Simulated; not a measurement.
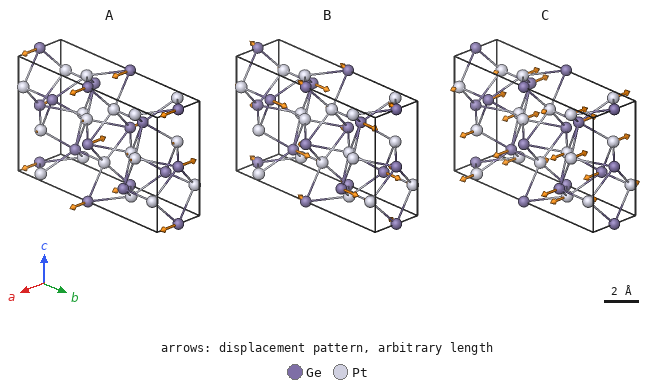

Modes of solid Ge2Pt3, space group Cmcm (No. 63), at the zone centre. Displacements are drawn as orange arrows; their common scale and sign are arbitrary. Style: ball-and-stick. Shown: the conventional cell (2 times the calculation's cell), from a free direction. Lengths and directions refer to the drawn axes.

Method: DFT PBEsol, scalar-relativistic, plane waves, PAW.

The frequencies depend somewhat on the k-mesh and the smearing.

Question: Which are infrared-active and which Raman-active?

Answer: A is A_u, silent by symmetry (neither infrared- nor Raman-active) (179 cm⁻¹). B is B₂u, infrared-active by symmetry (219 cm⁻¹). C is B₁g, Raman-active by symmetry (74 cm⁻¹). The crystal has a centre of inversion, so no mode is both. In a metal the free carriers screen the infrared response.

Cost: the PBEsol phonon run behind this took 38 min (wall time) on 4 threads of Intel Xeon at 2.5 GHz (Skylake/Cascade Lake), with a peak memory of 7.2 GiB. The host was shared, so the time is rough. The program was a development build.
